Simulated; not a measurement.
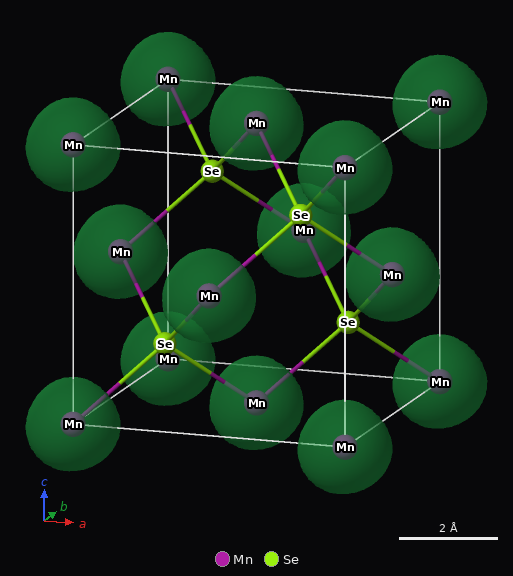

Figure. MnSe. Isosurfaces of the spin density (up minus down) at +0.2 (green) and −0.2 e/Å³ (red), seen slightly off an axis. Sticks mark near contacts.

Space group F-43m; the SCF solution may not be the lowest one; the program warned that another magnetic order may lie lower; spin-polarised.

All numbers below come from an electronic-structure code, DFT r2SCAN, scalar-relativistic, plane waves, PAW.

Core electrons are frozen (PAW), and the valence fields are smoothed inside the atomic spheres.

```xyz
8
Lattice="5.9220 0.0000 0.0000 0.0000 5.9220 0.0000 0.0000 0.0000 5.9220" Properties=species:S:1:pos:R:3 pbc="T T T"
Mn    0.0000    0.0000    0.0000
Mn    2.9610    2.9610    0.0000
Mn    2.9610    0.0000    2.9610
Mn    0.0000    2.9610    2.9610
Se    1.4805    1.4805    1.4805
Se    4.4415    4.4415    1.4805
Se    4.4415    1.4805    4.4415
Se    1.4805    4.4415    4.4415
```

### Where is the spin, and how is it ordered?

The largest spin moments sit on Mn: +4.4 μB (×4) in one cell of 8 atoms, with smaller moments on other sites: Se (up to +0.07 μB): parallel moments (a ferromagnetic arrangement) in this solution. The cell of the calculation (4 atoms) carries 10.0 μB of net spin moment. Only one sign reaches the isovalue.

A run of the r2SCAN single point behind this (4 atoms in its input) needed 3.5 min (wall time) on one thread of Arm Neoverse V1, with a peak memory of 0.86 GiB. Launch command: `dft run input.yaml --threads 1 --pin off --max-ram 2560MiB --backend cpu --events-out ev --progress --plain --runs-dir out`. The host was shared, so the time is rough. The program was a development build.
